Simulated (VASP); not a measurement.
## Electronic-structure run of MoTe₂ (part 2 of 3)

MoTe₂ (P6₃/mmc, 6 atoms in the cell); Kohn-Sham DFT of a periodic cell, PBE with D3(BJ), spin-orbit coupling, VASP PAW PBE potentials, recommended, no spin polarisation (VASP 6.6.1); cutoff 520 eV, 9×9×2 k-mesh, Gaussian smearing of 0.03 eV. The structure derives from an entry of the Crystallography Open Database.

Geometry of the input (Å; fractional positions):
```
3.4957  0.0000  0.0000
-1.7478  3.0274  0.0000
0.0000  0.0000  13.6949
Te 0.3333  0.6667  0.6172
Te 0.6667  0.3333  0.1172
Te 0.3333  0.6667  0.8828
Te 0.6667  0.3333  0.3828
Mo 0.3333  0.6667  0.2500
Mo 0.6667  0.3333  0.7500
```

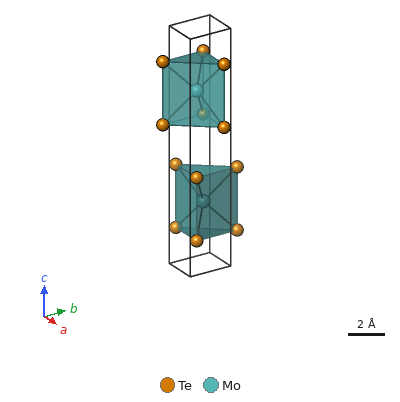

Figure 1. The structure (polyhedral view of the cell of the calculation, seen slightly off an axis; polyhedra are completed across the faces of the cell).

### Parts of OUTCAR, continued
```
   k-points           NKPTS =     24   k-points in BZ     NKDIM =     24   number of bands    NBANDS=     70
   number of dos      NEDOS =    301   number of ions     NIONS =      6
   total plane-waves  NPLWV =  84672
   dimension x,y,z NGX =    28 NGY =   28 NGZ =  108
   dimension x,y,z NGXF=    56 NGYF=   56 NGZF=  216
   ions per type =               4   2
   NGX,Y,Z   is equivalent  to a cutoff of  13.32, 13.32, 13.11 a.u.
   NGXF,Y,Z  is equivalent  to a cutoff of  26.63, 26.63, 26.22 a.u.
 SYSTEM =  Te2Mo
   PREC   = accura    normal or accurate (medium, high low for compatibility)
   ISTART =      0    job   : 0-new  1-cont  2-samecut
   ICHARG =      2    charge: 1-file 2-atom 10-const
   ISPIN  =      1    spin polarized calculation?
   LNONCOLLINEAR =      T non collinear calculations
   LSORBIT =      T    spin-orbit coupling
   LASPH  =      T    aspherical Exc in radial PAW
   ENCUT  =  520.0 eV  38.22 Ry    6.18 a.u.   6.50  6.50 25.46*2*pi/ulx,y,z
   NELM   =     80;   NELMIN=  2; NELMDL= -5     # of ELM steps
   EDIFF  = 0.1E-05   stopping-criterion for ELM
   LREAL  =      F    real-space projection
   EDIFFG = 0.1E-04   stopping-criterion for IOM
   NSW    =      0    number of steps for IOM
   IBRION =     -1    ionic relax: 0-MD 1-quasi-New 2-CG
   NFREE  =      0    steps in history (QN), initial steepest desc. (CG)
   ISIF   =      2    stress and relaxation
   ISYM   =      2    0-nonsym 1-usesym 2-fastsym
   POTIM  = 0.5000    time-step for ionic-motion
   TEBEG  =    0.0;   TEEND  =   0.0 temperature during run
   PSTRESS=    0.0 pullay stress
   NELECT =      52.0000    total number of electrons
   NUPDOWN=      -1.0000    fix difference up-down
   EMIN   =  10.00;   EMAX   =-10.00  energy-range for DOS
   EFERMI =   0.00;   METHOD = LEGACY
   ISMEAR =     0;   SIGMA  =   0.03  broadening in eV -4-tet -1-fermi 0-gaus
   EFERMI_NEDOS =   21; number of points for ismear=-14 and -15
   IALGO  =     38    algorithm
   IMIX   =      4    mixing-type and parameters
     AMIX     =   0.40;   BMIX     =  1.00
     AMIX_MAG =   1.60;   BMIX_MAG =  1.00
  volume/ion in A,a.u.               =      24.15       163.00
  Fermi-wavevector in a.u.,A,eV,Ry     =   1.163300  2.198318 18.412310  1.353267
  Thomas-Fermi vector in A             =   2.299851
   LORBIT       =     11    0 simple, 1 ext, 2 COOP (PROOUT), +10 PAW based schemes
   GGA     = PE    functional components
   LHFCALC =     F    Hartree Fock is set to
   AEXX    =    0.0000 exact exchange contribution
   IVDW    =    12    specifies the selected vdW correction
   LEPSILON=     F    determine dielectric tensor
   LRPA    =     F    only Hartree local field effects (RPA)
 Gauss-broadening in eV      SIGMA  =   0.03
  energy-cutoff  :      520.00
  volume of cell :      144.93
 maximum number of plane-waves:      7948
 NGX is ok and might be reduce to    28
   NGX = 13   NGY = 13   NGZ = 51

 number of electron      51.9999999 magnetization       0.0000000      0.0000000      0.0000000

 number of electron      51.9999999 magnetization      -0.0000000     -0.0000000      0.0000000

 number of electron      51.9999999 magnetization       0.0000000     -0.0000000      0.0000000

 Free energy of the ion-electron system (eV)
  ---------------------------------------------------
  ext. energy  EPLUGINS =         0.00000000
  ---------------------------------------------------
  free energy    TOTEN  =       -36.50720285 eV

  energy without entropy =      -36.50720285  energy(sigma->0) =      -36.50720285

 E-fermi :   8.9540     XC(G=0): -10.6445     alpha+bet :-14.2051

 val. band max:        8.6686419509   @ k =   0.0000   0.0000   0.0000
 cond. band min:       9.3153796787   @ k =   0.2222   0.2222   0.0000
 fundamental gap:      0.6467377278
 Fermi energy:         8.9540337137

 k-point     1 :       0.0000    0.0000    0.0000
  band No.  band energies     occupation
      1     -52.2024      1.00000
      2     -52.2024      1.00000
      3     -52.2023      1.00000
      4     -52.2023      1.00000
      5     -27.9186      1.00000
      6     -27.9186      1.00000
      7     -27.9186      1.00000
      8     -27.9186      1.00000
      9     -25.5423      1.00000
     10     -25.5423      1.00000
     11     -25.5423      1.00000
     12     -25.5423      1.00000
     13     -25.4426      1.00000
     14     -25.4426      1.00000
     15     -25.4426      1.00000
     16     -25.4426      1.00000
     17      -4.5756      1.00000
     18      -4.5756      1.00000
     19      -4.1308      1.00000
     20      -4.1308      1.00000
     21      -3.7741      1.00000
     22      -3.7741      1.00000
     23      -3.0955      1.00000
     24      -3.0955      1.00000
     25       2.4998      1.00000
     26       2.4998      1.00000
     27       4.0727      1.00000
     28       4.0727      1.00000
     29       5.1988      1.00000
     30       5.1988      1.00000
     31       6.7626      1.00000
     32       6.7626      1.00000
     33       6.7976      1.00000
     34       6.7976      1.00000
     35       6.8316      1.00000
     36       6.8316      1.00000
     37       6.8490      1.00000
     38       6.8490      1.00000
     39       7.3086      1.00000
     40       7.3086      1.00000
     41       7.4759      1.00000
     42       7.4759      1.00000
     43       7.5959      1.00000
     44       7.5959      1.00000
     45       7.7055      1.00000
     46       7.7055      1.00000
     47       7.7494      1.00000
     48       7.7494      1.00000
     49       8.4391      1.00000
     50       8.4391      1.00000
     51       8.6686      1.00000
     52       8.6686      1.00000
     53      11.1962      0.00000
     54      11.1962      0.00000
     55      11.3736      0.00000
     56      11.3736      0.00000
     57      11.4274      0.00000
     58      11.4274      0.00000
     59      11.8007      0.00000
     60      11.8007      0.00000
     61      11.8278      0.00000
     62      11.8278      0.00000
     63      12.0089      0.00000
     64      12.0089      0.00000

 k-point     2 :       0.1111    0.0000    0.0000
  band No.  band energies     occupation
      1     -52.2011      1.00000
      2     -52.2011      1.00000
      3     -52.2011      1.00000
      4     -52.2011      1.00000
      5     -27.9229      1.00000
      6     -27.9229      1.00000
      7     -27.9229      1.00000
      8     -27.9229      1.00000
      9     -25.5438      1.00000
     10     -25.5438      1.00000
     11     -25.5438      1.00000
     12     -25.5438      1.00000
     13     -25.4535      1.00000
     14     -25.4535      1.00000
     15     -25.4535      1.00000
     16     -25.4535      1.00000
     17      -4.3966      1.00000
     18      -4.3966      1.00000
     19      -3.9552      1.00000
     20      -3.9552      1.00000
     21      -3.6379      1.00000
     22      -3.6379      1.00000
     23      -2.9805      1.00000
     24      -2.9805      1.00000
     25       2.6964      1.00000
     26       2.6964      1.00000
     27       4.2551      1.00000
     28       4.2551      1.00000
     29       5.1267      1.00000
     30       5.1267      1.00000
     31       6.4000      1.00000
     32       6.4000      1.00000
     33       6.4413      1.00000
     34       6.4413      1.00000
     35       6.8955      1.00000
     36       6.8955      1.00000
     37       6.9608      1.00000
     38       6.9608      1.00000
     39       7.0125      1.00000
     40       7.0125      1.00000
     41       7.2850      1.00000
     42       7.2850      1.00000
     43       7.3812      1.00000
     44       7.3812      1.00000
     45       7.5492      1.00000
     46       7.5492      1.00000
     47       7.6225      1.00000
     48       7.6225      1.00000
     49       8.4591      1.00000
     50       8.4591      1.00000
     51       8.5909      1.00000
     52       8.5909      1.00000
     53      10.8835      0.00000
     54      10.8835      0.00000
     55      10.9368      0.00000
     56      10.9368      0.00000
     57      11.0102      0.00000
     58      11.0102      0.00000
     59      11.1185      0.00000
     60      11.1185      0.00000
     61      11.4597      0.00000
     62      11.4597      0.00000
     63      11.6635      0.00000
     64      11.6635      0.00000

 k-point     3 :       0.2222    0.0000    0.0000
  band No.  band energies     occupation
      1     -52.1980      1.00000
      2     -52.1980      1.00000
      3     -52.1979      1.00000
      4     -52.1979      1.00000
      5     -27.9339      1.00000
      6     -27.9339      1.00000
      7     -27.9339      1.00000
      8     -27.9339      1.00000
      9     -25.5499      1.00000
     10     -25.5499      1.00000
     11     -25.5499      1.00000
     12     -25.5499      1.00000
     13     -25.4785      1.00000
     14     -25.4785      1.00000
     15     -25.4785      1.00000
     16     -25.4785      1.00000
     17      -3.8858      1.00000
     18      -3.8858      1.00000
     19      -3.4612      1.00000
     20      -3.4612      1.00000
     21      -3.2495      1.00000
     22      -3.2495      1.00000
     23      -2.6600      1.00000
     24      -2.6600      1.00000
     25       3.2108      1.00000
     26       3.2108      1.00000
     27       4.6237      1.00000
     28       4.6237      1.00000
     29       4.9078      1.00000
     30       4.9078      1.00000
     31       5.3639      1.00000
     32       5.3639      1.00000
     33       5.5785      1.00000
     34       5.5785      1.00000
     35       5.9360      1.00000
     36       5.9360      1.00000
     37       6.7801      1.00000
     38       6.7801      1.00000
     39       6.9193      1.00000
     40       6.9193      1.00000
     41       7.0871      1.00000
     42       7.0871      1.00000
     43       7.2860      1.00000
     44       7.2860      1.00000
     45       7.3867      1.00000
     46       7.3867      1.00000
     47       7.5382      1.00000
     48       7.5382      1.00000
     49       7.8302      1.00000
     50       7.8302      1.00000
     51       8.0071      1.00000
     52       8.0071      1.00000
     53       9.9361      0.00000
     54       9.9361      0.00000
     55      10.3974      0.00000
     56      10.3974      0.00000
     57      10.5388      0.00000
     58      10.5388      0.00000
     59      10.6536      0.00000
     60      10.6536      0.00000
     61      10.9831      0.00000
     62      10.9831      0.00000
     63      11.3635      0.00000
     64      11.3635      0.00000

 k-point     4 :       0.3333    0.0000    0.0000
  band No.  band energies     occupation
      1     -52.1944      1.00000
      2     -52.1944      1.00000
      3     -52.1944      1.00000
      4     -52.1944      1.00000
      5     -27.9468      1.00000
      6     -27.9468      1.00000
      7     -27.9467      1.00000
      8     -27.9467      1.00000
      9     -25.5633      1.00000
     10     -25.5633      1.00000
     11     -25.5633      1.00000
     12     -25.5633      1.00000
     13     -25.4996      1.00000
     14     -25.4996      1.00000
     15     -25.4996      1.00000
     16     -25.4996      1.00000
     17      -3.1440      1.00000
     18      -3.1440      1.00000
     19      -2.7737      1.00000
     20      -2.7737      1.00000
     21      -2.6901      1.00000
     22      -2.6901      1.00000
     23      -2.2314      1.00000
     24      -2.2314      1.00000
     25       3.5272      1.00000
     26       3.5272      1.00000
     27       3.9977      1.00000
     28       3.9977      1.00000
     29       4.2667      1.00000
     30       4.2667      1.00000
     31       4.4530      1.00000
     32       4.4530      1.00000
     33       4.6535      1.00000
     34       4.6535      1.00000
     35       5.3863      1.00000
     36       5.3863      1.00000
     37       6.3220      1.00000
     38       6.3220      1.00000
     39       6.4907      1.00000
     40       6.4907      1.00000
     41       6.5646      1.00000
     42       6.5646      1.00000
     43       7.1806      1.00000
     44       7.1806      1.00000
     45       7.2697      1.00000
     46       7.2697      1.00000
     47       7.5145      1.00000
     48       7.5145      1.00000
     49       7.7841      1.00000
     50       7.7841      1.00000
     51       7.9663      1.00000
     52       7.9663      1.00000
     53       9.7128      0.00000
     54       9.7128      0.00000
     55      10.0688      0.00000
     56      10.0688      0.00000
     57      10.3576      0.00000
     58      10.3576      0.00000
     59      10.3844      0.00000
     60      10.3844      0.00000
     61      10.7777      0.00000
     62      10.7777      0.00000
     63      11.7193      0.00000
     64      11.7193      0.00000

 k-point     5 :       0.4444    0.0000    0.0000
  band No.  band energies     occupation
      1     -52.1920      1.00000
      2     -52.1920      1.00000
      3     -52.1920      1.00000
      4     -52.1920      1.00000
      5     -27.9553      1.00000
      6     -27.9553      1.00000
      7     -27.9553      1.00000
      8     -27.9553      1.00000
      9     -25.5769      1.00000
     10     -25.5769      1.00000
     11     -25.5769      1.00000
     12     -25.5769      1.00000
     13     -25.5082      1.00000
     14     -25.5082      1.00000
     15     -25.5082      1.00000
     16     -25.5082      1.00000
     17      -2.4573      1.00000
     18      -2.4573      1.00000
     19      -2.2144      1.00000
     20      -2.2144      1.00000
     21      -2.1794      1.00000
     22      -2.1794      1.00000
     23      -1.9247      1.00000
     24      -1.9247      1.00000
     25       2.7528      1.00000
     26       2.7528      1.00000
     27       3.1187      1.00000
     28       3.1187      1.00000
     29       3.6051      1.00000
     30       3.6051      1.00000
     31       3.7496      1.00000
     32       3.7496      1.00000
     33       4.5390      1.00000
     34       4.5390      1.00000
     35       5.4362      1.00000
     36       5.4362      1.00000
     37       6.0869      1.00000
     38       6.0869      1.00000
     39       6.2397      1.00000
     40       6.2397      1.00000
     41       6.4731      1.00000
     42       6.4731      1.00000
     43       6.7971      1.00000
     44       6.7971      1.00000
     45       7.4111      1.00000
     46       7.4111      1.00000
     47       7.6374      1.00000
     48       7.6374      1.00000
     49       8.0041      1.00000
     50       8.0041      1.00000
     51       8.3405      1.00000
     52       8.3405      1.00000
     53       9.9085      0.00000
     54       9.9085      0.00000
     55       9.9982      0.00000
     56       9.9982      0.00000
     57      10.0227      0.00000
     58      10.0227      0.00000
     59      10.4468      0.00000
     60      10.4468      0.00000
     61      11.1222      0.00000
     62      11.1222      0.00000
     63      11.7145      0.00000
     64      11.7145      0.00000

 [... the levels of 18 k-points are left out ...]
```

Timing: the PBE+D3(BJ) band structure with spin-orbit coupling behind this (6 atoms in its input) took 14 min of wall time on 2 MPI ranks of Intel Xeon Platinum 8559C (Emerald Rapids). Command: `mpirun -np 2 vasp_ncl > vasp.out`. The host was shared, so the time is rough.
